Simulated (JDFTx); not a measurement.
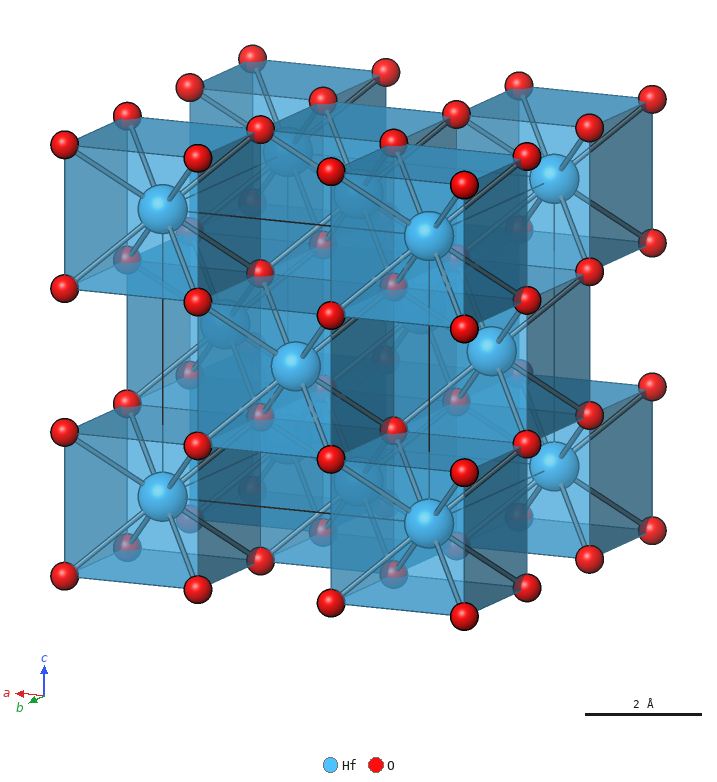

*The structure as given in the input (polyhedral view of the cell 4 times as large as that of the calculation, set on its symmetry axes, seen at an oblique angle; polyhedra are completed across the faces of the cell).*

## Run report: HfO2, band-structure run

HfO2 (Fm-3m, 3 atoms in the cell), computed with Kohn-Sham DFT of a periodic cell, r2SCAN, SG15-PBE-1.2, no spin polarisation (JDFTx 1.7.0 (patched build)).

The structure derives from an entry of the Crystallography Open Database.

### What the program printed
```
*************** JDFTx 1.7.0 (patched build) ***************

Input parsed successfully to the following command list (including defaults):
[... the input with its defaults ...]

---------- Initializing the Grid ----------
R =
[            0      4.83297      4.83297  ]
[      4.83297            0      4.83297  ]
[      4.83297      4.83297            0  ]
unit cell volume = 225.774
G =
[  -0.650033   0.650033   0.650033  ]
[   0.650033  -0.650033   0.650033  ]
[   0.650033   0.650033  -0.650033  ]
Minimum fftbox size, Smin = [  56  56  56  ]
Chosen fftbox size, S = [  56  56  56  ]

---------- Initializing tighter grid for wavefunction operations ----------
R =
[            0      4.83297      4.83297  ]
[      4.83297            0      4.83297  ]
[      4.83297      4.83297            0  ]
unit cell volume = 225.774
G =
[  -0.650033   0.650033   0.650033  ]
[   0.650033  -0.650033   0.650033  ]
[   0.650033   0.650033  -0.650033  ]
Minimum fftbox size, Smin = [  40  40  40  ]
Chosen fftbox size, S = [  40  40  40  ]

---------- Exchange Correlation functional ----------
Initialized LibXC exchange functional 'Re-regularized SCAN exchange by Furness et al'
Initialized LibXC correlation functional 'Re-regularized SCAN correlation by Furness et al'

---------- Setting up pseudopotentials ----------
Width of ionic core gaussian charges (only for fluid interactions / plotting) set to 0

Reading pseudopotential file 'pseudo/Hf.upf':
  'Hf' pseudopotential, 'PBE' functional
  Generated using ONCVPSP code by D. R. Hamann
  26 valence electrons, 0 orbitals, 8 projectors, 602 radial grid points, with lMax = 3
  Core radius for overlap checks: 2.66 bohrs.

Reading pseudopotential file 'pseudo/O.upf':
  'O' pseudopotential, 'PBE' functional
  Generated using ONCVPSP code by D. R. Hamann
  6 valence electrons, 0 orbitals, 4 projectors, 602 radial grid points, with lMax = 1
  Core radius for overlap checks: 1.29 bohrs.

Initialized 2 species with 3 total atoms.

Folded 50 k-points by 1x1x1 to 50 k-points.

---------- Setting up k-points, bands, fillings ----------
No reducable k-points.
Computing the number of bands and number of electrons
Calculating initial fillings.
nElectrons:  38.000000   nBands: 26   nStates: 50

----- Setting up reduced wavefunction bases (one per k-point) -----
average nbasis = 2731.500 , ideal nbasis = 2728.083

---------- Setting up ewald sum ----------
Optimum gaussian width for ewald sums = 2.051618 bohr.
Real space sum over 1331 unit cells with max indices [  5  5  5  ]
Reciprocal space sum over 3375 terms with max indices [  7  7  7  ]

---------- Allocating electronic variables ----------
Reading n from file 'run.n' ... done
Reading tau from file 'run.tau' ... done
Initializing wave functions:  (No orbitals for LCAO)  bandwidth-limited random numbers

----------- Band structure minimization -------------
Minimization will be done independently for each quantum number.

---- Minimization of quantum number:     0  [ +0.0000000 +0.0000000 +0.0000000 ]  0.040000000 ----
BandDavidson: Iter:   0  Eband: +1.185614252314144
BandDavidson: Iter:   1  Eband: +0.741758401694691  dEband: -4.438559e-01
BandDavidson: Iter:   2  Eband: +0.582067550849257  dEband: -1.596909e-01
BandDavidson: Iter:   3  Eband: +0.500235454375870  dEband: -8.183210e-02
[... 869 lines of inner loops ...]
BandDavidson: Iter:  13  Eband: +0.350204503286350  dEband: -1.049888e-06
BandDavidson: Iter:  14  Eband: +0.350204224340208  dEband: -2.789461e-07
BandDavidson: Converged (dEband<1.000000e-06)
	FillingsUpdate:  mu: +0.700000000  nElectrons: 38.000000

Dumping 'bands.eigStats' ...
	eMin: -1.674947 at state 20 ( [ +0.000000 +0.000000 +0.000000 ] spin 0 )
	HOMO: +0.654117 at state 7 ( [ +0.500000 +0.000000 +0.500000 ] spin 0 )
	mu  : +0.700000
	LUMO: +0.795876 at state 0 ( [ +0.000000 +0.000000 +0.000000 ] spin 0 )
	eMax: +1.206105 at state 6 ( [ +0.428571 +0.000000 +0.428571 ] spin 0 )
	HOMO-LUMO gap: +0.141758
	Optical gap  : +0.143751 at state 7 ( [ +0.500000 +0.000000 +0.500000 ] spin 0 )
Done!
```

This output came from the following input.

### Input
```
lattice \
    0.0000000000     4.8329745637     4.8329745637 \
    4.8329745637     0.0000000000     4.8329745637 \
    4.8329745637     4.8329745637     0.0000000000
coords-type Cartesian
ion Hf     0.0000000000     0.0000000000     0.0000000000 1
ion O      7.2494618456     7.2494618456     7.2494618456 1
ion O      2.4164872819     2.4164872819     2.4164872819 1

ion-species pseudo/Hf.upf
ion-species pseudo/O.upf
elec-cutoff 40 320
elec-ex-corr mgga-x-r2scan mgga-c-r2scan
elec-smearing Fermi 0.0018374661
elec-n-bands 26
electronic-minimize nIterations 30 energyDiffThreshold 1e-06
davidson-band-ratio 1.3
forces-output-coords Cartesian
include path.kpoints
symmetries none
fix-electron-density run.$VAR

dump-name bands.$VAR
dump End Ecomponents EigStats BandEigs Kpoints Forces
```

### File path.kpoints
```
kpoint +0.0000000000 +0.0000000000 +0.0000000000 0.020000000000
kpoint +0.0714285714 +0.0000000000 +0.0714285714 0.020000000000
kpoint +0.1428571429 +0.0000000000 +0.1428571429 0.020000000000
kpoint +0.2142857143 +0.0000000000 +0.2142857143 0.020000000000
kpoint +0.2857142857 +0.0000000000 +0.2857142857 0.020000000000
kpoint +0.3571428571 +0.0000000000 +0.3571428571 0.020000000000
kpoint +0.4285714286 +0.0000000000 +0.4285714286 0.020000000000
kpoint +0.5000000000 +0.0000000000 +0.5000000000 0.020000000000
kpoint +0.5000000000 +0.0833333333 +0.5833333333 0.020000000000
kpoint +0.5000000000 +0.1666666667 +0.6666666667 0.020000000000
kpoint +0.5000000000 +0.2500000000 +0.7500000000 0.020000000000
kpoint +0.4375000000 +0.3125000000 +0.7500000000 0.020000000000
kpoint +0.3750000000 +0.3750000000 +0.7500000000 0.020000000000
kpoint +0.3281250000 +0.3281250000 +0.6562500000 0.020000000000
kpoint +0.2812500000 +0.2812500000 +0.5625000000 0.020000000000
kpoint +0.2343750000 +0.2343750000 +0.4687500000 0.020000000000
kpoint +0.1875000000 +0.1875000000 +0.3750000000 0.020000000000
kpoint +0.1406250000 +0.1406250000 +0.2812500000 0.020000000000
kpoint +0.0937500000 +0.0937500000 +0.1875000000 0.020000000000
kpoint +0.0468750000 +0.0468750000 +0.0937500000 0.020000000000
kpoint +0.0000000000 +0.0000000000 +0.0000000000 0.020000000000
kpoint +0.0833333333 +0.0833333333 +0.0833333333 0.020000000000
kpoint +0.1666666667 +0.1666666667 +0.1666666667 0.020000000000
kpoint +0.2500000000 +0.2500000000 +0.2500000000 0.020000000000
kpoint +0.3333333333 +0.3333333333 +0.3333333333 0.020000000000
kpoint +0.4166666667 +0.4166666667 +0.4166666667 0.020000000000
kpoint +0.5000000000 +0.5000000000 +0.5000000000 0.020000000000
kpoint +0.5250000000 +0.4500000000 +0.5250000000 0.020000000000
kpoint +0.5500000000 +0.4000000000 +0.5500000000 0.020000000000
kpoint +0.5750000000 +0.3500000000 +0.5750000000 0.020000000000
kpoint +0.6000000000 +0.3000000000 +0.6000000000 0.020000000000
kpoint +0.6250000000 +0.2500000000 +0.6250000000 0.020000000000
kpoint +0.5625000000 +0.2500000000 +0.6875000000 0.020000000000
kpoint +0.5000000000 +0.2500000000 +0.7500000000 0.020000000000
kpoint +0.5000000000 +0.2916666667 +0.7083333333 0.020000000000
kpoint +0.5000000000 +0.3333333333 +0.6666666667 0.020000000000
kpoint +0.5000000000 +0.3750000000 +0.6250000000 0.020000000000
kpoint +0.5000000000 +0.4166666667 +0.5833333333 0.020000000000
kpoint +0.5000000000 +0.4583333333 +0.5416666667 0.020000000000
kpoint +0.5000000000 +0.5000000000 +0.5000000000 0.020000000000
kpoint +0.4791666667 +0.4791666667 +0.5416666667 0.020000000000
kpoint +0.4583333333 +0.4583333333 +0.5833333333 0.020000000000
kpoint +0.4375000000 +0.4375000000 +0.6250000000 0.020000000000
kpoint +0.4166666667 +0.4166666667 +0.6666666667 0.020000000000
kpoint +0.3958333333 +0.3958333333 +0.7083333333 0.020000000000
kpoint +0.3750000000 +0.3750000000 +0.7500000000 0.020000000000
kpoint +0.6250000000 +0.2500000000 +0.6250000000 0.020000000000
kpoint +0.5833333333 +0.1666666667 +0.5833333333 0.020000000000
kpoint +0.5416666667 +0.0833333333 +0.5416666667 0.020000000000
kpoint +0.5000000000 +0.0000000000 +0.5000000000 0.020000000000
```

Launch command:
```bash
jdftx -c 1 -i bands.in -o bands.out
```

### Key numbers

```json
{"quantity": "outcome", "value": "converged"}
{"quantity": "space group (tolerance 0.01 Å)", "value": "Fm-3m (225)"}
{"quantity": "electrons treated", "value": "38"}
{"quantity": "gap on the band path", "value": "3.86 eV"}
{"quantity": "hardware", "value": "1 thread of Arm Neoverse V1, 24 GiB of memory available, shared host"}
{"quantity": "wall time", "value": "3.1 min"}
{"quantity": "peak memory", "value": "0.11 GiB"}
```

### Remarks

Points of doubt noted for this run: coarse mesh; metagga forces on grid. Spin–orbit coupling is left out, which matters for Hf. The k-point mesh is coarse for a cell of this size, so the results may not be converged.
